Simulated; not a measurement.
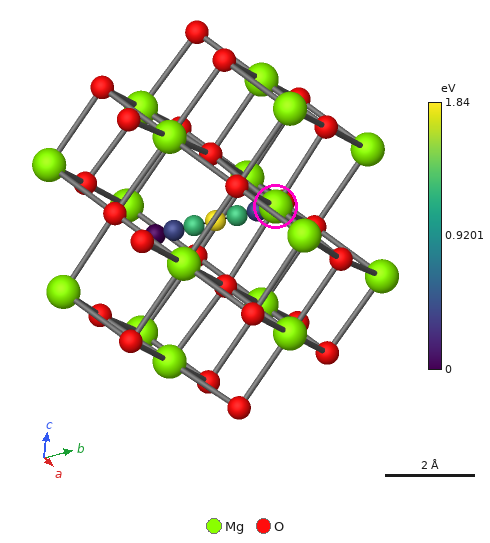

A nudged-elastic-band calculation for a defect cell of composition Mg$_{7}$O$_{8}$ with a Mg vacancy (15 atoms in the cell). Images are numbered from 0 (start) to 6 (end). The start is drawn whole; smaller spheres mark the moving atoms (Mg) in the later images, joined by lines and coloured by the energy of the image relative to the start. The picture is a ball-and-stick view of the atoms within 4.5 Å of the middle of the path, seen slightly off an axis. The moving atom is ringed, with any periodic copies. Bonds to atoms that aren't drawn are left out.

Level of theory: DFT PBE, scalar-relativistic, plane waves, PAW.

The input:
```yaml
crystal:
  lattice:
    - [0.0, 4.2538458108, -4.2538458108]
    - [4.2538458108, 4.2538458108, 0.0]
    - [4.2538458108, 0.0, -4.2538458108]
  atoms:
    - { symbol: Mg, position: [0.0, 0.5, 0.5] }
    - { symbol: Mg, position: [0.5, 0.0, 0.5] }
    - { symbol: Mg, position: [0.5, 0.5, 0.5] }
    - { symbol: Mg, position: [0.0, 0.0, 1.0] }
    - { symbol: Mg, position: [0.0, 0.5, 1.0] }
    - { symbol: Mg, position: [0.5, 0.0, 1.0] }
    - { symbol: Mg, position: [0.5, 0.5, 1.0] }
    - { symbol: O, position: [0.2601832054, 0.7398167946, 0.2398167946] }
    - { symbol: O, position: [0.2601832054, 0.2601832054, 0.2398167946] }
    - { symbol: O, position: [0.75, 0.75, 0.25] }
    - { symbol: O, position: [0.7398167946, 0.2601832054, 0.2398167946] }
    - { symbol: O, position: [0.2601832054, 0.7398167946, 0.7601832054] }
    - { symbol: O, position: [0.25, 0.25, 0.75] }
    - { symbol: O, position: [0.7398167946, 0.7398167946, 0.7601832054] }
    - { symbol: O, position: [0.7398167946, 0.2601832054, 0.7601832054] }
basis:
  ecutwfc: 420
kpoints:
  mp_grid: { grid: [4, 4, 4] }
hamiltonian:
  xc: pbe
scf:
  occupations: { method: gaussian, width: 0.05 }
output:
  forces: true
neb:
  images: 5
  f_tol: 0.05
  max_iterations: 60
  order_check: false
  final_atoms:
    - { symbol: Mg, position: [0.0, 0.0, 0.5] }
    - { symbol: Mg, position: [0.5, 0.0, 0.5] }
    - { symbol: Mg, position: [0.5, 0.5, 0.5] }
    - { symbol: Mg, position: [0.0, 0.0, 1.0] }
    - { symbol: Mg, position: [0.0, 0.5, 1.0] }
    - { symbol: Mg, position: [0.5, 0.0, 1.0] }
    - { symbol: Mg, position: [0.5, 0.5, 1.0] }
    - { symbol: O, position: [0.2601831998, 0.7601831998, 0.2398168002] }
    - { symbol: O, position: [0.2601831998, 0.2398168002, 0.2398168002] }
    - { symbol: O, position: [0.7398168002, 0.7601831998, 0.2398168002] }
    - { symbol: O, position: [0.75, 0.25, 0.25] }
    - { symbol: O, position: [0.25, 0.75, 0.75] }
    - { symbol: O, position: [0.2601831998, 0.2398168002, 0.7601831998] }
    - { symbol: O, position: [0.7398168002, 0.7601831998, 0.7601831998] }
    - { symbol: O, position: [0.7398168002, 0.2398168002, 0.7601831998] }
```

Run as
```bash
dft run input.yaml --threads 4 --pin off --max-ram 9216MiB --backend cpu --events-out ev --progress --plain --runs-dir out
```

Q: What moves, how far, and at what cost in energy?

A: It is a vacancy jump: a nearby atom moves into the empty site and leaves its own site empty. A Mg atom travels furthest, 3.01 Å from end to end, along −b, on a straight line. At the highest image its nearest neighbour (O) is 1.79 Å away, against 2.13 Å at the start, and the surrounding atoms stand up to 0.23 Å off the mean of their end positions. The two ends have the same energy, and the highest point, image 3, lies 1.84 eV above the start. The band converged in 6 iterations, with a climbing image at the top.

Limits of the set-up: the periodic images lie only 6.0 Å apart, so the values are limited by the cell's size.

The run took 5.7 min on 4 threads of Arm Neoverse V2, on a shared host, peak memory 1.9 GiB.
